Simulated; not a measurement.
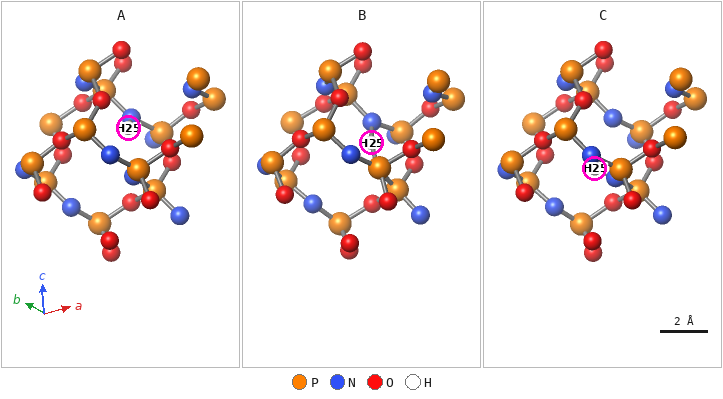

3 geometries from a converged minimum-energy path of a defect cell of composition P8HN8O8 (cell charge +1) (25 atoms in the cell), shuffled. Style: ball-and-stick. Shown: the atoms within 4.8 Å of the middle of the path, from a free direction. The moving atom is ringed, with any periodic copies. Bonds to atoms that aren't drawn are left out.

These are results of DFT PBE, scalar-relativistic, plane waves, PAW, not measurements. Set-up: plane-wave cutoff 420 eV; k-point mesh 2 × 2 × 2; Gaussian smearing 0.02 eV; 5 movable images; climbing image.

> Which frame is the top of the path?

B. In order along the path, whose images run from 0 to 6: C (image 1, +0.02 eV), B (image 4, +0.55 eV), A (image 6, 0.00 eV). The H atom travels furthest, 2.50 Å from end to end, along [2 1 2], on a path that bends up to 0.33 Å away from the straight line. At the highest image its nearest neighbour (N) is 1.35 Å away, against 1.03 Å at the start, and the surrounding atoms stand up to 0.48 Å off the mean of their end positions. Breaking: H–N (1.03 → 2.33 Å). Forming: H–N (3.30 → 1.03 Å).

Limits of the set-up: the periodic images lie only 6.7 Å apart, so the values are limited by the cell's size; the cell is charged, on a uniform background, and energies carry no finite-size correction.

The run took 6.6 min on 4 threads of Arm Neoverse V1, with other jobs on the host, peak memory 1.4 GiB.
